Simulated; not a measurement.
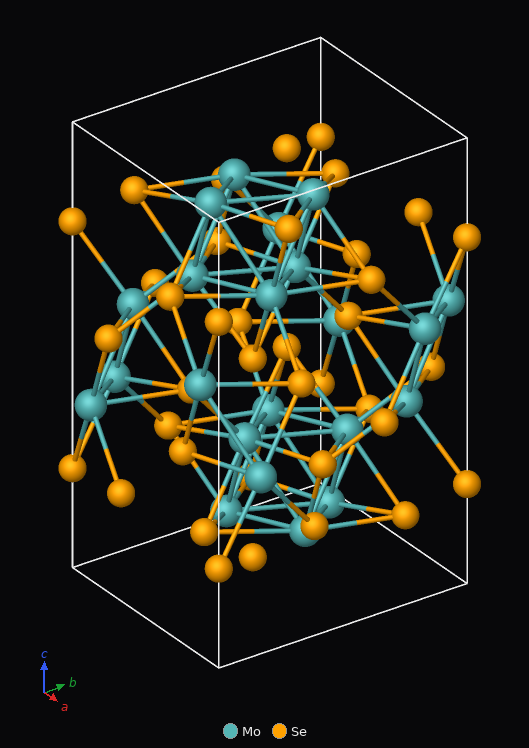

A ball-and-stick rendering, viewed slightly off an axis. The conventional unit cell is drawn as a box.

The lattice constants are a = 9.94 Å, b = 9.94 Å, c = 11.54 Å, α = 90.00°, β = 90.00°, γ = 120.00°.

Treated as bonds: Mo–Mo up to 2.83 Å, Mo–Se up to 3.26 Å (cut-off distances).

The composition is Mo3Se4.

Q: What are the crystal system and the lattice centring?

A: Rhombohedral (trigonal R) lattice; the crystal system is trigonal.

Q: Which atoms are bonded to Mo?

A: Five Se and four Mo (about 2.6 to 2.7 Å to Se, 2.7 to 2.8 Å to Mo).

Q: What is the topology of the bonding, in broad terms?

A: The bonds build a three-dimensional framework.

Source of the structure: a structure based on an entry of the Crystallography Open Database. The cell was then strained or its atoms displaced on purpose. It was set up as input for a calculation with the program.

The r2SCAN fixed-volume relaxation behind this (14 atoms in its input) was stopped at its time limit after 4.1 min of wall time on 4 threads of Intel Xeon Platinum 8259CL (Skylake/Cascade Lake), with a peak memory of 2.8 GiB. The host was shared with other jobs. The program was a development build.
